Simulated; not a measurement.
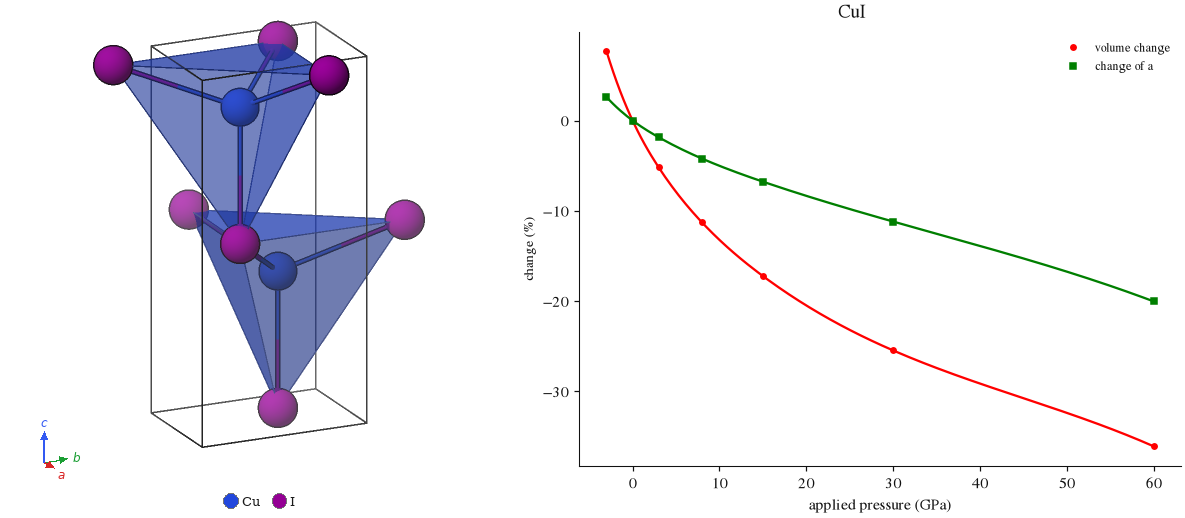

The picture above shows the volume change and change of a against applied pressure for CuI, space group P6_3mc (No. 186). The conventional cell is drawn beside the plot.

Starting cell:
```
Cu I
1.0
     4.18800    0.00000    0.00000
    -2.09400    3.62690    0.00000
     0.00000    0.00000    6.89570
Cu I
2 2
Cartesian
  2.0940 1.2090 6.0255
  0.0000 2.4179 2.5776
  2.0940 1.2090 3.4561
  0.0000 2.4179 0.0083
```

How it was computed, with an electronic-structure code: volume, enthalpy and cell of a crystal along a series of hydrostatic pressures at zero temperature, keeping its symmetry; changes are against the given cell; the k mesh follows the cell and the gap; plane waves with PAW datasets, Γ-centred k mesh. Level: PBEsol, no spin polarisation.

```
                        setting     value
                    wave cutoff    420 eV
                    occupations  Gaussian
        k mesh at zero pressure     6×6×4
smearing width at zero pressure   0.02 eV
```

The change of b equals the change of a.

Question: What does the volume change do across the range?

Answer: It falls from 7.67 % at applied pressure −3 GPa to −36.08 % at 60 GPa.

Question: What does the change of a do across the range?

Answer: It falls from 2.60 % at applied pressure −3 GPa to −20.03 % at 60 GPa.

Limits of the calculation: far from the equilibrium volume; narrow smearing for a metal.

The computed values:

```tsv
applied pressure (GPa)	volume change (%)	change of a (%)
-3	7.67	2.60
0	0.00	0.00
3	-5.18	-1.85
8	-11.29	-4.22
15	-17.22	-6.77
30	-25.46	-11.19
60	-36.08	-20.03
```

Time and hardware: 7 timed runs behind this (inputs of 4 atoms) took 30 s to 2.3 min of wall time each (median 59 s), on one thread of AMD EPYC 7R43 (Zen 3) or Arm Neoverse V1. For example: PBEsol cell relaxation, 59 s. Launch command: `dft run input.yaml --threads 1 --pin off --max-ram 2560MiB --backend cpu --events-out ev --progress --plain --runs-dir out`. The hosts were shared, and the program was a development build.
